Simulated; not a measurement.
**Geometry relaxation, with input and output: Ga15CuP16 (part 3 of 3)**

The same run, continued: Ga15CuP16 (defect cell, 32 atoms in the cell); DFT PBE, scalar-relativistic, plane waves, PAW, spin-polarised; cutoff 420 eV, 2×2×2 k-mesh, Gaussian smearing of 0.01 eV, collinear spins. The structure derives from a Materials Project entry. It belongs to a series of runs on one base structure; here: Cu on a Ga site (a), charge +0, atoms relaxed at the host's cell.

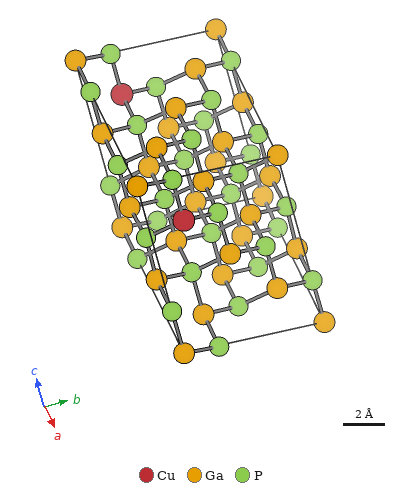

**Figure 1.** The geometry at step 3 of the log (ball-and-stick view of the cell of the calculation, seen at an oblique angle).

## The program's output, continued
```
  k-point 0 ↓: bands = ["-105.8635", "-63.2271", "-63.2271", "-63.2271", "-7.8799", "-7.8799", "-7.8799", "-7.8796", "-7.8796", "-7.8786", "-7.8786", "-7.8786", "-7.8753", "-7.8494", "-7.8494", "-7.8494", "-7.8316", "-7.8187", "-7.8187", "-7.8187", "-7.7839", "-7.7839", "-7.7839", "-7.7839", "-7.7839", "-7.7741", "-7.7741", "-7.7741", "-7.7676", "-7.7631", "-7.7631", "-7.7631", "-7.7597", "-7.7597", "-7.7597", "-7.7596", "-7.7596", "-7.7546", "-7.7546", "-7.7546",
      "-7.7538", "-7.7538", "-7.7538", "-7.7480", "-7.7480", "-7.7473", "-7.7466", "-7.7466", "-7.7466", "-7.7274", "-7.7274", "-7.7274", "-7.7273", "-7.7273", "-7.7273", "-7.7137", "-7.7134", "-7.7134", "-7.7134", "-7.7087", "-7.7087", "-7.7056", "-7.7056", "-7.7056", "-7.7054", "-7.7054", "-7.7054", "-7.6939", "-7.6939", "-7.6939", "-7.6939", "-7.6939", "-7.6923", "-7.6923", "-7.6923", "-7.6912", "-7.6907", "-7.6907", "-7.6907", "-4.7938",
      "-4.7938", "-4.7938", "-4.6228", "-3.2869", "-3.2869", "-3.2869", "-3.2789", "-3.2789", "-3.2718", "-3.2718", "-3.2718", "-3.1901", "-3.1901", "-3.1901", "-2.9834", "0.6812", "0.6812", "0.6812", "0.7148", "0.7148", "0.7221", "0.7221", "0.7221", "0.7452", "0.7452", "0.7452", "1.8105", "2.7885", "2.7885", "2.7885", "3.2320", "3.2965", "3.2965", "3.4317", "3.4317", "3.4317", "3.6292", "3.6292", "3.6292", "3.7287",
      "3.7287", "3.7287", "3.9294", "4.0420", "4.0420", "4.0420", "4.1908", "4.1908", "4.7581", "4.7581", "4.7581", "4.7726", "4.8021", "4.8021", "4.8021", "4.9099", "4.9099", "5.2476", "5.2476", "5.2476", "6.0866", "6.0866", "6.0866", "6.1233", "6.1233", "6.6891", "6.6891", "6.6891", "8.8017", "8.8017", "8.8017", "8.9288", "9.2043", "9.2043", "9.2043", "9.2108", "9.2108", "9.2108", "9.2738", "9.2738",
      "9.3530", "9.3530", "9.3530", "9.8600", "11.4403", "11.4403", "11.4403", "11.4617", "11.4617", "11.5175", "11.5175", "11.5175", "11.5494", "11.5494", "11.5494", "11.5939", "11.5939", "11.5939", "11.6145", "11.6145"]
  k-point 1 ↓: bands = ["-105.8635", "-63.2271", "-63.2271", "-63.2271", "-7.8900", "-7.8900", "-7.8861", "-7.8778", "-7.8746", "-7.8746", "-7.8719", "-7.8635", "-7.8635", "-7.8594", "-7.8494", "-7.8490", "-7.8349", "-7.8280", "-7.8280", "-7.8082", "-7.7862", "-7.7862", "-7.7788", "-7.7788", "-7.7787", "-7.7774", "-7.7689", "-7.7684", "-7.7684", "-7.7673", "-7.7661", "-7.7655", "-7.7644", "-7.7644", "-7.7630", "-7.7612", "-7.7602", "-7.7602", "-7.7587", "-7.7587",
      "-7.7573", "-7.7530", "-7.7530", "-7.7506", "-7.7450", "-7.7432", "-7.7403", "-7.7403", "-7.7391", "-7.7357", "-7.7282", "-7.7263", "-7.7262", "-7.7239", "-7.7213", "-7.7204", "-7.7122", "-7.7122", "-7.7117", "-7.7098", "-7.7098", "-7.7065", "-7.7013", "-7.7006", "-7.7001", "-7.6993", "-7.6988", "-7.6988", "-7.6987", "-7.6976", "-7.6976", "-7.6971", "-7.6961", "-7.6961", "-7.6921", "-7.6921", "-7.6914", "-7.6887", "-7.6870", "-5.2356",
      "-4.3398", "-4.3122", "-4.3122", "-4.2034", "-3.6585", "-3.6569", "-3.6569", "-3.5640", "-3.3836", "-3.0310", "-3.0088", "-3.0088", "-2.9075", "-2.6678", "-2.6678", "0.2074", "0.2740", "0.6124", "0.6348", "0.6348", "0.6648", "0.7367", "0.7367", "0.7590", "1.0310", "1.5764", "2.3351", "2.3351", "2.4096", "2.9304", "2.9406", "3.0057", "3.0589", "3.0589", "3.5297", "3.5822", "3.6114", "3.6114", "3.8188", "3.8575",
      "3.8648", "3.8648", "4.0780", "4.4100", "4.4100", "4.4954", "4.4954", "4.4972", "4.5046", "4.5280", "4.5411", "4.5752", "4.5752", "4.8234", "4.8977", "4.8977", "5.0029", "5.3219", "5.5091", "5.5503", "5.5503", "5.6343", "5.7352", "5.8725", "5.8725", "6.2190", "6.5468", "6.5468", "8.5019", "9.2818", "9.3021", "9.3021", "9.3693", "9.4616", "9.5992", "9.5992", "9.6545", "9.6750", "9.7580", "9.9693",
      "10.0360", "10.0360", "10.1819", "10.2398", "10.3282", "10.3685", "10.3685", "10.6202", "10.6973", "10.8227", "10.8227", "11.2358", "11.4326", "11.4326", "11.5166", "11.5653", "11.5978", "11.5978", "11.8906", "11.9195"]
--- Relaxed structure (4 steps of the walk, 4 accepted, 0 SCFs on fresh bases) ---
  F+E_penalty+E_count = -75472.86217930 eV   max|allowed force component| = 1.013e-2 eV/Å
  atoms:
    - { symbol: Cu, position: [0.0, 0.24999999999999997, 0.7499999999999999] }
    - { symbol: Ga, position: [0.7524088338507149, 0.24999999999999997, 0.9992927304238921] }
    - { symbol: Ga, position: [0.49999999999999994, 0.24999999999999997, 0.24999999999999997] }
    - { symbol: Ga, position: [0.2492927304238922, 0.00240883385071497, 0.7499999999999999] }
    - { symbol: Ga, position: [0.24929273042389222, 0.24999999999999994, 0.5024088338507149] }
    - { symbol: Ga, position: [1.0, 1.002408833850715, 0.9992927304238921] }
    - { symbol: Ga, position: [0.7507072695761078, 0.000707269576107783, 0.2531161034268228] }
    - { symbol: Ga, position: [0.49999999999999994, 0.7499999999999999, 0.7499999999999999] }
    - { symbol: Ga, position: [0.5031161034268228, 0.000707269576107778, 0.5007072695761078] }
    - { symbol: Ga, position: [0.24759116614928497, 0.7468838965731772, 0.997591166149285] }
    - { symbol: Ga, position: [0.0, 0.7499999999999999, 0.24999999999999997] }
    - { symbol: Ga, position: [0.752408833850715, 0.4992927304238922, 0.75] }
    - { symbol: Ga, position: [0.7507072695761078, 0.7531161034268228, 0.5007072695761077] }
    - { symbol: Ga, position: [0.49688389657317716, 0.4975911661492849, 0.9975911661492849] }
    - { symbol: Ga, position: [0.24759116614928497, 0.49759116614928495, 0.2468838965731772] }
    - { symbol: Ga, position: [0.0, 0.4992927304238922, 0.502408833850715] }
    - { symbol: P, position: [0.0, 0.4925462932899563, 0.75] }
    - { symbol: P, position: [0.7497175194765943, 0.49953428288665347, -0.0004657171133463922] }
    - { symbol: P, position: [0.4998167634100591, 0.5002824805234055, 0.2498167634100591] }
    - { symbol: P, position: [0.2425462932899563, 0.24999999999999994, 0.7499999999999999] }
    - { symbol: P, position: [0.24953428288665358, 0.49953428288665347, 0.4997175194765944] }
    - { symbol: P, position: [0.0, 0.24999999999999997, -0.007453706710043667] }
    - { symbol: P, position: [0.7504657171133463, 0.25, 0.2501832365899408] }
    - { symbol: P, position: [0.5001832365899407, 0.0004657171133464061, 0.7499999999999998] }
    - { symbol: P, position: [0.5001832365899408, 0.24999999999999997, 0.5004657171133463] }
    - { symbol: P, position: [0.24953428288665358, -0.00028248052340554275, -0.0004657171133464061] }
    - { symbol: P, position: [0.0, 0.0004657171133463922, 0.2501832365899408] }
    - { symbol: P, position: [0.7504657171133463, 0.7501832365899407, 0.7499999999999999] }
    - { symbol: P, position: [0.7574537067100435, 0.007453706710043667, 0.5074537067100436] }
    - { symbol: P, position: [0.4998167634100592, 0.7498167634100592, 0.00028248052340554275] }
    - { symbol: P, position: [0.2502824805234055, 0.7498167634100592, 0.24981676341005918] }
    - { symbol: P, position: [0.0, 0.7501832365899407, 0.5004657171133463] }
--- Löwdin populations: 32 sites ---
  site symbol       q [e]    m [muB]
     0     Cu     18.2824     0.2470
     1     Ga     12.9493     0.0064
     2     Ga     12.9444     0.0079
     3     Ga     12.9493     0.0064
     4     Ga     12.9493     0.0064
     5     Ga     12.9493     0.0064
     6     Ga     12.9493     0.0064
     7     Ga     12.9444     0.0079
     8     Ga     12.9493     0.0064
     9     Ga     12.9493     0.0064
    10     Ga     12.9444     0.0079
    11     Ga     12.9493     0.0064
    12     Ga     12.9493     0.0064
    13     Ga     12.9493     0.0064
    14     Ga     12.9493     0.0064
    15     Ga     12.9493     0.0064
    16      P      5.1386     0.2544
    17      P      4.9999     0.0487
    18      P      4.9999     0.0487
    19      P      5.1386     0.2544
    20      P      4.9999     0.0487
    21      P      5.1386     0.2544
    22      P      4.9999     0.0487
    23      P      4.9999     0.0487
    24      P      4.9999     0.0487
    25      P      4.9999     0.0487
    26      P      4.9999     0.0487
    27      P      4.9999     0.0487
    28      P      5.1386     0.2544
    29      P      4.9999     0.0487
    30      P      4.9999     0.0487
    31      P      4.9999     0.0487
  spilling = 0.003196 (of n_electrons = 294.000000)
```

## File populations.tsv
```
# site	symbol	l	j	q_up	q_dn
# orbitals = lowdin
# n_electrons = 294.000000
# spilling = 0.003196
0	Cu	0_3S	-	0.996842	0.996850
0	Cu	0_4S	-	0.341363	0.346015
0	Cu	1_3P	-	2.998977	2.998087
0	Cu	2_3D	-	4.927500	4.676721
1	Ga	0_4S	-	0.550742	0.552678
1	Ga	1_4P	-	0.934147	0.926614
1	Ga	2_3D	-	4.992976	4.992180
2	Ga	0_4S	-	0.549557	0.551387
2	Ga	1_4P	-	0.933712	0.924419
2	Ga	2_3D	-	4.992848	4.992439
3	Ga	0_4S	-	0.550742	0.552678
3	Ga	1_4P	-	0.934147	0.926614
3	Ga	2_3D	-	4.992976	4.992180
4	Ga	0_4S	-	0.550742	0.552678
4	Ga	1_4P	-	0.934147	0.926614
4	Ga	2_3D	-	4.992976	4.992180
5	Ga	0_4S	-	0.550742	0.552678
5	Ga	1_4P	-	0.934147	0.926614
5	Ga	2_3D	-	4.992976	4.992180
6	Ga	0_4S	-	0.550742	0.552678
6	Ga	1_4P	-	0.934147	0.926614
6	Ga	2_3D	-	4.992976	4.992180
7	Ga	0_4S	-	0.549557	0.551387
7	Ga	1_4P	-	0.933712	0.924419
7	Ga	2_3D	-	4.992848	4.992439
8	Ga	0_4S	-	0.550742	0.552678
8	Ga	1_4P	-	0.934147	0.926614
8	Ga	2_3D	-	4.992976	4.992180
9	Ga	0_4S	-	0.550742	0.552678
9	Ga	1_4P	-	0.934147	0.926614
9	Ga	2_3D	-	4.992976	4.992180
10	Ga	0_4S	-	0.549557	0.551387
10	Ga	1_4P	-	0.933712	0.924419
10	Ga	2_3D	-	4.992848	4.992439
11	Ga	0_4S	-	0.550742	0.552678
11	Ga	1_4P	-	0.934147	0.926614
11	Ga	2_3D	-	4.992976	4.992180
12	Ga	0_4S	-	0.550742	0.552678
12	Ga	1_4P	-	0.934147	0.926614
12	Ga	2_3D	-	4.992976	4.992180
13	Ga	0_4S	-	0.550742	0.552678
13	Ga	1_4P	-	0.934147	0.926614
13	Ga	2_3D	-	4.992976	4.992180
14	Ga	0_4S	-	0.550742	0.552678
14	Ga	1_4P	-	0.934147	0.926614
14	Ga	2_3D	-	4.992976	4.992180
15	Ga	0_4S	-	0.550742	0.552678
15	Ga	1_4P	-	0.934147	0.926614
15	Ga	2_3D	-	4.992976	4.992180
16	P	0_3S	-	0.723904	0.710994
16	P	1_3P	-	1.972606	1.731068
17	P	0_3S	-	0.677868	0.677190
17	P	1_3P	-	1.846444	1.798391
18	P	0_3S	-	0.677868	0.677190
18	P	1_3P	-	1.846444	1.798391
19	P	0_3S	-	0.723904	0.710994
19	P	1_3P	-	1.972606	1.731068
20	P	0_3S	-	0.677868	0.677190
20	P	1_3P	-	1.846444	1.798391
21	P	0_3S	-	0.723904	0.710994
21	P	1_3P	-	1.972606	1.731068
22	P	0_3S	-	0.677868	0.677190
22	P	1_3P	-	1.846444	1.798391
23	P	0_3S	-	0.677868	0.677190
23	P	1_3P	-	1.846444	1.798391
24	P	0_3S	-	0.677868	0.677190
24	P	1_3P	-	1.846444	1.798391
25	P	0_3S	-	0.677868	0.677190
25	P	1_3P	-	1.846444	1.798391
26	P	0_3S	-	0.677868	0.677190
26	P	1_3P	-	1.846444	1.798391
27	P	0_3S	-	0.677868	0.677190
27	P	1_3P	-	1.846444	1.798391
28	P	0_3S	-	0.723904	0.710994
28	P	1_3P	-	1.972606	1.731068
29	P	0_3S	-	0.677868	0.677190
29	P	1_3P	-	1.846444	1.798391
30	P	0_3S	-	0.677868	0.677190
30	P	1_3P	-	1.846444	1.798391
31	P	0_3S	-	0.677868	0.677190
31	P	1_3P	-	1.846444	1.798391
```

## Trajectory as extended XYZ (Å, eV, eV/Å), 3 of the 4 frames kept, from step=1 to step=4
```
32
Lattice="-5.5051 5.5051 -5.5051 5.5051 -5.5051 -5.5051 -5.5051 -5.5051 5.5051" Properties=species:S:1:pos:R:3:forces:R:3 step=1 energy=-75472.77886
Cu   -2.7526   -5.5051    2.7526    0.0000   0.0000   0.0000
Ga   -8.2577   -2.7526    0.0000   -0.0344   0.0748  -0.0748
Ga   -2.7526    0.0000   -2.7526    0.0000   0.0000   0.0000
Ga   -5.5051   -2.7526    2.7526    0.0748  -0.0748  -0.0344
Ga   -2.7526   -2.7526    0.0000   -0.0344  -0.0748   0.0748
Ga   -5.5051   -5.5051   -5.5051    0.0748  -0.0344  -0.0748
Ga   -5.5051    2.7526   -2.7526   -0.0748  -0.0748   0.0344
Ga   -2.7526   -5.5051   -2.7526    0.0000   0.0000   0.0000
Ga   -5.5051    0.0000    0.0000   -0.0748   0.0344  -0.0748
Ga   -2.7526   -8.2577    0.0000    0.0344   0.0748   0.0748
Ga    2.7526   -5.5051   -2.7526    0.0000   0.0000   0.0000
Ga   -5.5051   -2.7526   -2.7526   -0.0748   0.0748  -0.0344
Ga   -2.7526   -2.7526   -5.5051    0.0344  -0.0748  -0.0748
Ga   -5.5051   -5.5051    0.0000    0.0748   0.0344   0.0748
Ga    0.0000   -2.7526   -2.7526    0.0748   0.0748   0.0344
Ga    0.0000   -5.5051    0.0000   -0.0748  -0.0344   0.0748
P    -1.3763   -6.8814    1.3763   -0.2662   0.2662   0.2662
P    -1.3763    1.3763   -6.8814   -0.0346   0.0249  -0.0346
P    -1.3763   -1.3763   -4.1288    0.0249   0.0346   0.0346
P    -4.1288   -4.1288    1.3763    0.2662  -0.2662   0.2662
P    -1.3763   -4.1288   -1.3763   -0.0346  -0.0346   0.0249
P     1.3763   -1.3763   -1.3763    0.2662   0.2662  -0.2662
P    -4.1288    1.3763   -4.1288   -0.0249  -0.0346   0.0346
P    -6.8814   -1.3763    1.3763   -0.0346   0.0346  -0.0249
P    -4.1288   -1.3763   -1.3763   -0.0249   0.0346  -0.0346
P    -1.3763    1.3763   -1.3763    0.0249  -0.0346  -0.0346
P    -1.3763   -1.3763    1.3763   -0.0346  -0.0249   0.0346
P    -4.1288   -4.1288   -4.1288    0.0346  -0.0346  -0.0249
P    -6.8814    1.3763   -1.3763   -0.2662  -0.2662  -0.2662
P     1.3763   -1.3763   -6.8814    0.0346   0.0346   0.0249
P     1.3763   -4.1288   -4.1288    0.0346   0.0249   0.0346
P     1.3763   -6.8814   -1.3763    0.0346  -0.0249  -0.0346
32
Lattice="-5.5051 5.5051 -5.5051 5.5051 -5.5051 -5.5051 -5.5051 -5.5051 5.5051" Properties=species:S:1:pos:R:3:forces:R:3 step=3 energy=-75472.86218
Cu   -2.7526   -5.5051    2.7526    0.0000   0.0000   0.0000
Ga   -8.2670   -2.7354   -0.0172    0.0049  -0.0054   0.0054
Ga   -2.7526    0.0000   -2.7526    0.0000   0.0000   0.0000
Ga   -5.4880   -2.7697    2.7432   -0.0054   0.0054   0.0049
Ga   -2.7619   -2.7697    0.0172    0.0049   0.0054  -0.0054
Ga   -5.4880   -5.5145   -5.5223   -0.0054   0.0049   0.0054
Ga   -5.5223    2.7354   -2.7432    0.0054   0.0054  -0.0049
Ga   -2.7526   -5.5051   -2.7526    0.0000   0.0000   0.0000
Ga   -5.5223    0.0094   -0.0172    0.0054  -0.0049   0.0054
Ga   -2.7432   -8.2405    0.0172   -0.0049  -0.0054  -0.0054
Ga    2.7526   -5.5051   -2.7526    0.0000   0.0000   0.0000
Ga   -5.5223   -2.7354   -2.7619    0.0054  -0.0054   0.0049
Ga   -2.7432   -2.7697   -5.5223   -0.0049   0.0054   0.0054
Ga   -5.4880   -5.4958    0.0172   -0.0054  -0.0049  -0.0054
Ga    0.0172   -2.7354   -2.7432   -0.0054  -0.0054  -0.0049
Ga   -0.0172   -5.5145    0.0172    0.0054   0.0049  -0.0054
P    -1.4173   -6.8404    1.4173    0.0043  -0.0043  -0.0043
P    -1.3747    1.3799   -6.8798   -0.0020   0.0101  -0.0020
P    -1.3727   -1.3778   -4.1304    0.0101   0.0020   0.0020
P    -4.0878   -4.1699    1.4173   -0.0043   0.0043  -0.0043
P    -1.3747   -4.1273   -1.3727   -0.0020  -0.0020   0.0101
P     1.4173   -1.3352   -1.4173   -0.0043  -0.0043   0.0043
P    -4.1324    1.3778   -4.1304   -0.0101  -0.0020   0.0020
P    -6.8798   -1.3778    1.3727   -0.0020   0.0020  -0.0101
P    -4.1324   -1.3778   -1.3747   -0.0101   0.0020  -0.0020
P    -1.3727    1.3778   -1.3747    0.0101  -0.0020  -0.0020
P    -1.3747   -1.3799    1.3747   -0.0020  -0.0101   0.0020
P    -4.1304   -4.1273   -4.1324    0.0020  -0.0020  -0.0101
P    -6.9224    1.3352   -1.4173    0.0043   0.0043   0.0043
P     1.3747   -1.3778   -6.8778    0.0020   0.0020   0.0101
P     1.3747   -4.1253   -4.1304    0.0020   0.0101   0.0020
P     1.3747   -6.8850   -1.3747    0.0020  -0.0101  -0.0020
32
Lattice="-5.5051 5.5051 -5.5051 5.5051 -5.5051 -5.5051 -5.5051 -5.5051 5.5051" Properties=species:S:1:pos:R:3:forces:R:3 step=4 energy=-75472.86218
Cu   -2.7526   -5.5051    2.7526    0.0000   0.0000   0.0000
Ga   -8.2670   -2.7354   -0.0172    0.0049  -0.0054   0.0054
Ga   -2.7526    0.0000   -2.7526    0.0000   0.0000   0.0000
Ga   -5.4880   -2.7697    2.7432   -0.0054   0.0054   0.0049
Ga   -2.7619   -2.7697    0.0172    0.0049   0.0054  -0.0054
Ga   -5.4880   -5.5145   -5.5223   -0.0054   0.0049   0.0054
Ga   -5.5223    2.7354   -2.7432    0.0054   0.0054  -0.0049
Ga   -2.7526   -5.5051   -2.7526    0.0000   0.0000   0.0000
Ga   -5.5223    0.0094   -0.0172    0.0054  -0.0049   0.0054
Ga   -2.7432   -8.2405    0.0172   -0.0049  -0.0054  -0.0054
Ga    2.7526   -5.5051   -2.7526    0.0000   0.0000   0.0000
Ga   -5.5223   -2.7354   -2.7619    0.0054  -0.0054   0.0049
Ga   -2.7432   -2.7697   -5.5223   -0.0049   0.0054   0.0054
Ga   -5.4880   -5.4958    0.0172   -0.0054  -0.0049  -0.0054
Ga    0.0172   -2.7354   -2.7432   -0.0054  -0.0054  -0.0049
Ga   -0.0172   -5.5145    0.0172    0.0054   0.0049  -0.0054
P    -1.4173   -6.8404    1.4173    0.0042  -0.0042  -0.0042
P    -1.3747    1.3799   -6.8798   -0.0020   0.0101  -0.0020
P    -1.3727   -1.3778   -4.1304    0.0101   0.0020   0.0020
P    -4.0878   -4.1699    1.4173   -0.0042   0.0042  -0.0042
P    -1.3747   -4.1273   -1.3727   -0.0020  -0.0020   0.0101
P     1.4173   -1.3352   -1.4173   -0.0042  -0.0042   0.0042
P    -4.1324    1.3778   -4.1304   -0.0101  -0.0020   0.0020
P    -6.8798   -1.3778    1.3727   -0.0020   0.0020  -0.0101
P    -4.1324   -1.3778   -1.3747   -0.0101   0.0020  -0.0020
P    -1.3727    1.3778   -1.3747    0.0101  -0.0020  -0.0020
P    -1.3747   -1.3799    1.3747   -0.0020  -0.0101   0.0020
P    -4.1304   -4.1273   -4.1324    0.0020  -0.0020  -0.0101
P    -6.9224    1.3352   -1.4173    0.0042   0.0042   0.0042
P     1.3747   -1.3778   -6.8778    0.0020   0.0020   0.0101
P     1.3747   -4.1253   -4.1304    0.0020   0.0101   0.0020
P     1.3747   -6.8850   -1.3747    0.0020  -0.0101  -0.0020
```

## Key numbers

- outcome: converged
- electrons treated: 294
- free energy: −75472.8622 eV
- Fermi energy: 6.540 eV
- gap on the k-point mesh: none (metallic)
- net moment of the cell: 2.00 μB
- integrated absolute moment: 2.02 μB
- final volume: 667.36 Å³
- largest force (length of the vector) at the end: 0.011 eV/Å
- hardware: 4 threads of Intel Xeon (Sapphire Rapids), 32 GiB of memory available, shared host
- wall time: 77 s (CPU time 4.9 min)
- peak memory: 2.5 GiB
